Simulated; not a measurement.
Ni3Ge: single-point calculation (part 2 of 2)

The same run, continued: Ni3Ge (Pm-3m, 4 atoms in the cell); DFT, LDA, plane waves, PAW, spin-polarised; cutoff 420 eV, 8×8×8 k-mesh, Fermi–Dirac smearing of 0.05 eV, collinear spins. The structure derives from a Materials Project entry. Some settings of this run were made unusual or wrong on purpose.

Geometry of the input (Å; fractional positions):
```
3.5303  0.0000  0.0000
0.0000  3.5303  0.0000
0.0000  0.0000  3.5303
Ni 0.5000  0.0000  0.5000
Ni 0.0000  0.5000  0.5000
Ni 0.5000  0.5000  0.0000
Ge 0.0000  0.0000  0.0000
```

The program's output, continued
```
SCF iter   1: F=—  HF=-21537.979033 eV  |F-HF|=—  |Δ(HF+E_count)|=         —  Δρ=4.50e-2 (↑4.50e-2 ↓4.47e-2)  dr2=3.76e0  dr2_m=2.80e-4  M=0.150 μB ∫|m|=0.150 μB  β_m=0.00  ethr=3.10e-3  ⟨swp⟩=5.3  Hψ=9128  notcnv=0  defer=6
preconditioner: auto → Kerker (q_TF=auto, 2.934 Å⁻¹)  [metal: Δε(μ)=0.049 eV  Ē_g=12.949 eV  σ=0.050 eV  W_gap=0.24  n_scr=18 (ndim 1)  ℏωp=37.1 eV  f_vac=0.000  D(μ)=1.52/eV (n_scr^D=6)]
spin=Collinear: Kerker preconditioning applied to the charge; magnetization (m = ρ↑ − ρ↓) channel mixes plain (no charge-response kernel on spin).
SCF iter   2: F=—  HF=-21537.976951 eV  |F-HF|=—  |Δ(HF+E_count)|=   2.08e-3  Δρ=4.48e-2 (↑4.48e-2 ↓4.45e-2)  dr2=3.73e0  dr2_m=2.80e-4  M=0.150 μB ∫|m|=0.150 μB  β_m=0.00  ethr=3.10e-3  ⟨swp⟩=1.0  Hψ=3430  notcnv=0  defer=6
SCF iter   3: F=—  HF=-21537.974762 eV  |F-HF|=—  |Δ(HF+E_count)|=   2.19e-3  Δρ=4.47e-2 (↑4.47e-2 ↓4.44e-2)  dr2=3.72e0  dr2_m=2.81e-4  M=0.150 μB ∫|m|=0.150 μB  β_m=0.00  ethr=3.10e-3  ⟨swp⟩=1.0  Hψ=2772  notcnv=0  defer=6
SCF iter   4: F=—  HF=-21537.972613 eV  |F-HF|=—  |Δ(HF+E_count)|=   2.15e-3  Δρ=4.46e-2 (↑4.46e-2 ↓4.43e-2)  dr2=3.70e0  dr2_m=2.81e-4  M=0.150 μB ∫|m|=0.150 μB  β_m=0.00  ethr=3.10e-3  ⟨swp⟩=1.0  Hψ=2772  notcnv=0  defer=6
SCF iter   5: F=—  HF=-21537.970486 eV  |F-HF|=—  |Δ(HF+E_count)|=   2.13e-3  Δρ=4.45e-2 (↑4.45e-2 ↓4.42e-2)  dr2=3.69e0  dr2_m=2.82e-4  M=0.150 μB ∫|m|=0.150 μB  β_m=0.00  ethr=3.10e-3  ⟨swp⟩=1.0  Hψ=2772  notcnv=0  defer=6
SCF iter   6: F=—  HF=-21537.968376 eV  |F-HF|=—  |Δ(HF+E_count)|=   2.11e-3  Δρ=4.44e-2 (↑4.44e-2 ↓4.40e-2)  dr2=3.67e0  dr2_m=2.82e-4  M=0.150 μB ∫|m|=0.150 μB  β_m=0.00  ethr=3.10e-3  ⟨swp⟩=1.0  Hψ=2772  notcnv=0  defer=6
SCF iter   7: F=—  HF=-21537.966273 eV  |F-HF|=—  |Δ(HF+E_count)|=   2.10e-3  Δρ=4.42e-2 (↑4.42e-2 ↓4.39e-2)  dr2=3.66e0  dr2_m=2.83e-4  M=0.150 μB ∫|m|=0.150 μB  β_m=0.00  ethr=3.10e-3  ⟨swp⟩=1.0  Hψ=2772  notcnv=0  defer=6
SCF iter   8: F=—  HF=-21537.964181 eV  |F-HF|=—  |Δ(HF+E_count)|=   2.09e-3  Δρ=4.41e-2 (↑4.41e-2 ↓4.38e-2)  dr2=3.64e0  dr2_m=2.83e-4  M=0.150 μB ∫|m|=0.150 μB  β_m=0.00  ethr=3.10e-3  ⟨swp⟩=1.0  Hψ=2772  notcnv=0  defer=6
SCF iter   9: F=—  HF=-21537.962101 eV  |F-HF|=—  |Δ(HF+E_count)|=   2.08e-3  Δρ=4.40e-2 (↑4.40e-2 ↓4.37e-2)  dr2=3.63e0  dr2_m=2.84e-4  M=0.150 μB ∫|m|=0.150 μB  β_m=0.00  ethr=3.10e-3  ⟨swp⟩=1.0  Hψ=2772  notcnv=0  defer=6
SCF iter  10: F=—  HF=-21537.960030 eV  |F-HF|=—  |Δ(HF+E_count)|=   2.07e-3  Δρ=4.39e-2 (↑4.39e-2 ↓4.36e-2)  dr2=3.62e0  dr2_m=2.84e-4  M=0.150 μB ∫|m|=0.150 μB  β_m=0.00  ethr=3.10e-3  ⟨swp⟩=1.0  Hψ=2772  notcnv=0  defer=6
SCF iter  11: F=—  HF=-21537.957972 eV  |F-HF|=—  |Δ(HF+E_count)|=   2.06e-3  Δρ=4.38e-2 (↑4.38e-2 ↓4.34e-2)  dr2=3.60e0  dr2_m=2.85e-4  M=0.150 μB ∫|m|=0.150 μB  β_m=0.00  ethr=3.10e-3  ⟨swp⟩=1.0  Hψ=2772  notcnv=0  defer=6
SCF iter  12: F=—  HF=-21537.955925 eV  |F-HF|=—  |Δ(HF+E_count)|=   2.05e-3  Δρ=4.37e-2 (↑4.37e-2 ↓4.33e-2)  dr2=3.59e0  dr2_m=2.85e-4  M=0.150 μB ∫|m|=0.150 μB  β_m=0.00  ethr=3.10e-3  ⟨swp⟩=1.0  Hψ=2772  notcnv=0  defer=6
SCF iter  13: F=—  HF=-21537.953890 eV  |F-HF|=—  |Δ(HF+E_count)|=   2.04e-3  Δρ=4.36e-2 (↑4.36e-2 ↓4.32e-2)  dr2=3.57e0  dr2_m=2.86e-4  M=0.150 μB ∫|m|=0.150 μB  β_m=0.00  ethr=3.10e-3  ⟨swp⟩=1.0  Hψ=2772  notcnv=0  defer=6
SCF iter  14: F=—  HF=-21537.951864 eV  |F-HF|=—  |Δ(HF+E_count)|=   2.03e-3  Δρ=4.35e-2 (↑4.35e-2 ↓4.31e-2)  dr2=3.56e0  dr2_m=2.86e-4  M=0.150 μB ∫|m|=0.150 μB  β_m=0.00  ethr=3.10e-3  ⟨swp⟩=1.0  Hψ=2772  notcnv=0  defer=6
SCF iter  15: F=—  HF=-21537.949849 eV  |F-HF|=—  |Δ(HF+E_count)|=   2.02e-3  Δρ=4.34e-2 (↑4.34e-2 ↓4.30e-2)  dr2=3.54e0  dr2_m=2.87e-4  M=0.150 μB ∫|m|=0.150 μB  β_m=0.00  ethr=3.10e-3  ⟨swp⟩=1.0  Hψ=2772  notcnv=0  defer=6
SCF iter  16: F=—  HF=-21537.947843 eV  |F-HF|=—  |Δ(HF+E_count)|=   2.01e-3  Δρ=4.32e-2 (↑4.32e-2 ↓4.29e-2)  dr2=3.53e0  dr2_m=2.88e-4  M=0.150 μB ∫|m|=0.150 μB  β_m=0.00  ethr=3.10e-3  ⟨swp⟩=1.0  Hψ=2772  notcnv=0  defer=6
SCF iter  17: F=—  HF=-21537.945850 eV  |F-HF|=—  |Δ(HF+E_count)|=   1.99e-3  Δρ=4.31e-2 (↑4.31e-2 ↓4.27e-2)  dr2=3.52e0  dr2_m=2.88e-4  M=0.150 μB ∫|m|=0.150 μB  β_m=0.00  ethr=3.10e-3  ⟨swp⟩=1.0  Hψ=2772  notcnv=0  defer=6
SCF iter  18: F=—  HF=-21537.943865 eV  |F-HF|=—  |Δ(HF+E_count)|=   1.98e-3  Δρ=4.30e-2 (↑4.30e-2 ↓4.26e-2)  dr2=3.50e0  dr2_m=2.89e-4  M=0.150 μB ∫|m|=0.150 μB  β_m=0.00  ethr=3.10e-3  ⟨swp⟩=1.0  Hψ=2772  notcnv=0  defer=6
SCF iter  19: F=—  HF=-21537.941891 eV  |F-HF|=—  |Δ(HF+E_count)|=   1.97e-3  Δρ=4.29e-2 (↑4.29e-2 ↓4.25e-2)  dr2=3.49e0  dr2_m=2.90e-4  M=0.150 μB ∫|m|=0.150 μB  β_m=0.00  ethr=3.10e-3  ⟨swp⟩=1.0  Hψ=2772  notcnv=0  defer=6
SCF iter  20: F=—  HF=-21537.939929 eV  |F-HF|=—  |Δ(HF+E_count)|=   1.96e-3  Δρ=4.28e-2 (↑4.28e-2 ↓4.24e-2)  dr2=3.47e0  dr2_m=2.90e-4  M=0.150 μB ∫|m|=0.150 μB  β_m=0.00  ethr=3.10e-3  ⟨swp⟩=1.0  Hψ=2772  notcnv=0  defer=6
SCF iter  21: F=—  HF=-21537.937974 eV  |F-HF|=—  |Δ(HF+E_count)|=   1.95e-3  Δρ=4.27e-2 (↑4.27e-2 ↓4.23e-2)  dr2=3.46e0  dr2_m=2.91e-4  M=0.150 μB ∫|m|=0.150 μB  β_m=0.00  ethr=3.10e-3  ⟨swp⟩=1.0  Hψ=2772  notcnv=0  defer=6
SCF iter  22: F=—  HF=-21537.936030 eV  |F-HF|=—  |Δ(HF+E_count)|=   1.94e-3  Δρ=4.26e-2 (↑4.26e-2 ↓4.22e-2)  dr2=3.45e0  dr2_m=2.92e-4  M=0.150 μB ∫|m|=0.150 μB  β_m=0.00  ethr=3.10e-3  ⟨swp⟩=1.0  Hψ=2772  notcnv=0  defer=6
SCF iter  23: F=—  HF=-21537.934095 eV  |F-HF|=—  |Δ(HF+E_count)|=   1.94e-3  Δρ=4.25e-2 (↑4.25e-2 ↓4.21e-2)  dr2=3.43e0  dr2_m=2.92e-4  M=0.150 μB ∫|m|=0.150 μB  β_m=0.00  ethr=3.10e-3  ⟨swp⟩=1.0  Hψ=2772  notcnv=0  defer=6
SCF iter  24: F=—  HF=-21537.932171 eV  |F-HF|=—  |Δ(HF+E_count)|=   1.92e-3  Δρ=4.24e-2 (↑4.24e-2 ↓4.19e-2)  dr2=3.42e0  dr2_m=2.93e-4  M=0.150 μB ∫|m|=0.150 μB  β_m=0.00  ethr=3.10e-3  ⟨swp⟩=1.0  Hψ=2772  notcnv=0  defer=6
SCF iter  25: F=—  HF=-21537.930259 eV  |F-HF|=—  |Δ(HF+E_count)|=   1.91e-3  Δρ=4.23e-2 (↑4.23e-2 ↓4.18e-2)  dr2=3.41e0  dr2_m=2.94e-4  M=0.150 μB ∫|m|=0.150 μB  β_m=0.00  ethr=3.10e-3  ⟨swp⟩=1.0  Hψ=2772  notcnv=0  defer=6
SCF iter  26: F=—  HF=-21537.928355 eV  |F-HF|=—  |Δ(HF+E_count)|=   1.90e-3  Δρ=4.22e-2 (↑4.22e-2 ↓4.17e-2)  dr2=3.39e0  dr2_m=2.95e-4  M=0.150 μB ∫|m|=0.150 μB  β_m=0.00  ethr=3.10e-3  ⟨swp⟩=1.0  Hψ=2772  notcnv=0  defer=6
SCF iter  27: F=—  HF=-21537.926459 eV  |F-HF|=—  |Δ(HF+E_count)|=   1.90e-3  Δρ=4.21e-2 (↑4.21e-2 ↓4.16e-2)  dr2=3.38e0  dr2_m=2.95e-4  M=0.150 μB ∫|m|=0.150 μB  β_m=0.00  ethr=3.10e-3  ⟨swp⟩=1.0  Hψ=2772  notcnv=0  defer=6
SCF iter  28: F=—  HF=-21537.924573 eV  |F-HF|=—  |Δ(HF+E_count)|=   1.89e-3  Δρ=4.20e-2 (↑4.20e-2 ↓4.15e-2)  dr2=3.37e0  dr2_m=2.96e-4  M=0.150 μB ∫|m|=0.150 μB  β_m=0.00  ethr=3.10e-3  ⟨swp⟩=1.0  Hψ=2772  notcnv=0  defer=6
SCF iter  29: F=—  HF=-21537.922697 eV  |F-HF|=—  |Δ(HF+E_count)|=   1.88e-3  Δρ=4.19e-2 (↑4.19e-2 ↓4.14e-2)  dr2=3.35e0  dr2_m=2.97e-4  M=0.150 μB ∫|m|=0.150 μB  β_m=0.00  ethr=3.10e-3  ⟨swp⟩=1.0  Hψ=2772  notcnv=0  defer=6
SCF iter  30: F=—  HF=-21537.920832 eV  |F-HF|=—  |Δ(HF+E_count)|=   1.87e-3  Δρ=4.18e-2 (↑4.18e-2 ↓4.13e-2)  dr2=3.34e0  dr2_m=2.98e-4  M=0.150 μB ∫|m|=0.150 μB  β_m=0.00  ethr=3.10e-3  ⟨swp⟩=1.0  Hψ=2772  notcnv=0  defer=6
SCF iter  31: F=—  HF=-21537.918954 eV  |F-HF|=—  |Δ(HF+E_count)|=   1.88e-3  Δρ=4.17e-2 (↑4.17e-2 ↓4.12e-2)  dr2=3.33e0  dr2_m=2.98e-4  M=0.150 μB ∫|m|=0.150 μB  ethr=1.47e-6  ⟨swp⟩=4.6  Hψ=9636  notcnv=0
Mixer restart at iter 31: flushing history
iteration 31: the SCF's residuals had fallen too slowly under its mixing. It goes on by minimising its free energy, and can end on another state than longer mixing would; under `scf.algorithm: density_mixing` no SCF does so, but by `scf.convergence.dm_fallback`
SCF iter  32: F=—  HF=-21537.285178 eV  |F-HF|=—  |Δ(HF+E_count)|=   6.34e-1  Δρ=1.33e-2 (↑1.33e-2 ↓1.27e-2)  dr2=1.78e-1  dr2_m=3.67e-5  M=0.150 μB ∫|m|=0.170 μB  ethr=1.47e-6  ⟨swp⟩=5.4  Hψ=23474  notcnv=0
SCF iter  33: F=—  HF=-21537.242358 eV  |F-HF|=—  |Δ(HF+E_count)|=   4.28e-2  Δρ=1.93e-3 (↑1.87e-3 ↓1.93e-3)  dr2=2.77e-3  dr2_m=6.46e-7  M=0.150 μB ∫|m|=0.174 μB  ethr=1.47e-6  ⟨swp⟩=5.5  Hψ=17772  notcnv=0
SCF iter  34: F=—  HF=-21537.241370 eV  |F-HF|=—  |Δ(HF+E_count)|=   9.88e-4  Δρ=1.06e-4 (↑9.54e-5 ↓1.06e-4)  dr2=1.30e-5  dr2_m=1.40e-8  M=0.150 μB ∫|m|=0.174 μB  ethr=1.47e-6  ⟨swp⟩=3.8  Hψ=13814  notcnv=0
SCF iter  35: F=—  HF=-21537.241366 eV  |F-HF|=—  |Δ(HF+E_count)|=   3.28e-6  Δρ=1.78e-6 (↑1.78e-6 ↓1.61e-6)  dr2=2.18e-9  dr2_m=3.21e-10  M=0.150 μB ∫|m|=0.174 μB  ethr=1.47e-10  ⟨swp⟩=3.9  Hψ=11526  notcnv=0
SCF iter  36: F=-21537.241366 eV  HF=-21537.241366 eV  |F-HF|=4.55e-10  |Δ(HF+E_count)|=   1.18e-9  Δρ=4.04e-7 (↑4.01e-7 ↓4.04e-7)  dr2=1.22e-10  dr2_m=3.07e-12  M=0.150 μB ∫|m|=0.174 μB  ethr=3.21e-12  ⟨swp⟩=1.9  Hψ=7737  notcnv=0
SCF iter  37: F=-21537.241366 eV  HF=-21537.241366 eV  |F-HF|=4.55e-10  |Δ(HF+E_count)|=  3.64e-12  Δρ=4.04e-7 (↑4.01e-7 ↓4.04e-7)  dr2=1.22e-10  dr2_m=3.05e-12  M=0.150 μB ∫|m|=0.174 μB  ethr=1.00e-12  ⟨swp⟩=1.7  Hψ=8072  notcnv=0
SCF 1 converged in 37 iterations: F = -21537.241366 eV  dr2 = 1.22e-10
  greatest PAW one-centre occupation: 1.002 electrons in one spin orbital (limit 2), on the Ni atom at site 1 (counted from 0), in its partial waves of l = 1
```

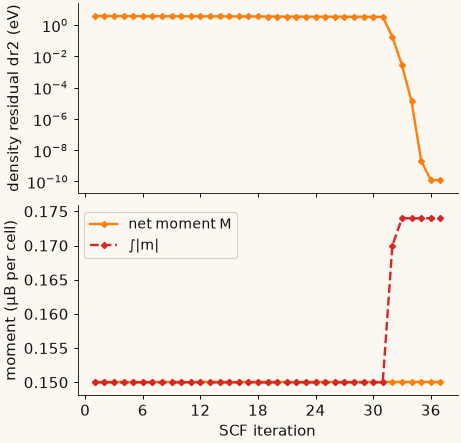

Fig. 1: Convergence of the self-consistent field: density residual dr2 and magnetic moment against the SCF iteration. The residual lingers near 4 from about step 1 to 31 before it falls again. The net moment stays at 0.1 μB per cell.

```
SCF converged after 37 iterations
Stability checked in part: among states of this total moment the SCF's own minimisation did not find this state unstable. No probe was made; neither looks for a lower state of another moment (fixed_total_moment; see scf.lower_state_search)
Magnetization: 0.1500 μB (34.0750 up, 33.9250 down)
Absolute magnetization: 0.1739 μB (∫|ρ↑−ρ↓|, with the PAW one-centre terms)
Spin contamination: 0.0002 ħ² per cell (⟨S²⟩ above its minimum at these occupations)
Per-site moments (μB) at R_I (Å): [(0.05353639618860734, 1.0297333145144605), (0.053536396188607546, 1.0297333145144605), (0.05353639618860769, 1.0297333145144605), (-0.002400828170837125, 1.0297333145144605)]
Free energy (F): -21537.241366 eV
Harris-Foulkes:  -21537.241366 eV  (|F-HF|=4.55e-10)
Internal energy: -21537.224337 eV  (E = F + TS)
E sigma→0 (E₀):  -21537.232852 eV
Entropy (-TS):   -0.017029 eV (-4.257 meV/atom)
Fermi energy:    18.316676 (↑ 18.359916, ↓ 18.273436) eV
--- Per-component energies (eV) ---
  E_band       = -849.489293
  E_kinetic    = 970.881526
  E_local      = -12183.091971  (includes V_loc(G=0)·N_el)
  E_nonlocal   = 2344.935027
  E_hartree    = 5161.616020
  E_xc         = -332.231706
  E_vxc        = -398.016580  (∫ρ·V_xc dr)
  E_paw        = -6638.249948  (= ΣΔE_a)
  E_vpaw       = -1907.430338  (= ΣTr[D̂ρ^β])
  E_aug_tail   = 0.001359  (compensation charges beyond the density's cutoff)
  E_ewald      = -10864.295333
  E_core_change = 3.210688  (= ΣΔE_core)
  E_smearing   = -0.017029  (= −TS)
  E_closure    = -0.000000  (closes the sum)
  Σ components = -21537.241366   (vs F -21537.241366, Δ=0.00e0)
--- Forces (eV/Å), atoms counted from 1 ---
  atom   1  Ni    -0.00000000    -0.00000000     0.00000000
  atom   2  Ni     0.00000000    -0.00000000     0.00000000
  atom   3  Ni     0.00000000    -0.00000000    -0.00000000
  atom   4  Ge     0.00000000     0.00000000     0.00000000
  max |Σ_I F_I| component: 6.81e-29 eV/Å
--- Stress (GPa, compression-positive) ---
       -7.722409       0.000000       0.000000
       -0.000000      -7.722409       0.000000
        0.000000       0.000000      -7.722409
  P = ⅓ Tr σ = -7.7224 GPa (-77.224 kbar)
--- Band table (eV; the first three rows and the last of 70) ---
  k-point 0 ↑: bands = ["-84.0203", "-83.9861", "-83.9861", "-44.9235", "-44.9235", "-44.9235", "-44.8688", "-44.8688", "-44.8688", "-44.7162", "-44.7162", "-44.7162", "-6.4330", "-6.4330", "-6.4186", "-6.4186", "-6.4186", "5.7264", "13.3863", "14.4664", "14.4664", "14.8478", "14.8478", "14.8478", "16.8096", "16.8096", "16.8096", "17.3313", "17.3313", "17.3313", "17.6976", "17.6976", "17.9923", "18.2836", "18.2836", "18.2836", "22.1496", "25.1941", "25.1941", "28.7567", "28.7567"]
  k-point 1 ↑: bands = ["-84.0192", "-83.9872", "-83.9861", "-44.9207", "-44.9207", "-44.9197", "-44.8697", "-44.8697", "-44.8691", "-44.7206", "-44.7181", "-44.7181", "-6.4323", "-6.4291", "-6.4186", "-6.4186", "-6.4185", "5.9027", "13.3808", "14.1657", "14.5877", "14.8209", "14.8209", "14.8903", "16.4270", "16.4270", "16.7599", "16.8174", "17.5204", "17.5204", "17.6801", "17.6967", "17.9174", "18.2838", "18.6613", "18.6613", "22.6105", "25.1906", "25.8347", "28.2916", "28.3301"]
  k-point 2 ↑: bands = ["-84.0160", "-83.9904", "-83.9861", "-44.9134", "-44.9134", "-44.9100", "-44.8725", "-44.8725", "-44.8697", "-44.7317", "-44.7228", "-44.7228", "-6.4306", "-6.4198", "-6.4186", "-6.4186", "-6.4180", "6.4093", "12.5880", "14.0152", "14.7213", "14.7213", "14.9209", "15.0037", "16.1232", "16.1232", "16.3931", "16.6291", "17.3705", "17.3705", "17.4724", "17.6284", "17.7631", "18.2842", "19.7143", "19.7143", "22.9356", "25.1819", "26.6704", "26.8632", "26.8632"]
  k-point 34 ↓: bands = ["-83.9326", "-83.9326", "-83.9326", "-44.8882", "-44.8882", "-44.8882", "-44.8051", "-44.7588", "-44.7588", "-44.7588", "-44.6143", "-44.6143", "-6.4324", "-6.4324", "-6.4324", "-6.3947", "-6.3947", "9.2388", "14.1828", "14.1828", "14.1828", "14.4958", "14.4958", "14.4958", "16.1296", "16.1296", "16.1296", "16.9816", "16.9816", "16.9816", "17.1476", "17.1476", "17.7786", "18.1275", "18.1275", "18.1275", "18.9751", "22.5127", "22.5127", "22.5127", "35.5133"]
```

Outcome

| quantity | value |
| --- | --- |
| outcome | converged |
| space group (tolerance 0.01 Å) | Pm-3m (221) |
| electrons treated | 68 |
| free energy | −21537.2414 eV |
| Fermi energy | 18.317 eV |
| net moment of the cell | 0.15 μB |
| integrated absolute moment | 0.17 μB |
| pressure | −7.72 GPa |
| largest force (length of the vector) | under 0.001 eV/Å |
| wall time | 37 s (CPU time 73 s) |
| peak memory | 0.63 GiB |

This input holds a deliberate fault: mixing far too weak (`scf.mixing`). It hardly changed the energy here: the run converged to that of the sound run within 1 meV per atom. The program warns: the fixed-moment state was not checked against others; the SCF threshold is looser than advised for the printed stress.

Hardware used for the timed run behind this: 2 threads of Arm Neoverse V1. The host was shared with other jobs. The program was a development build.
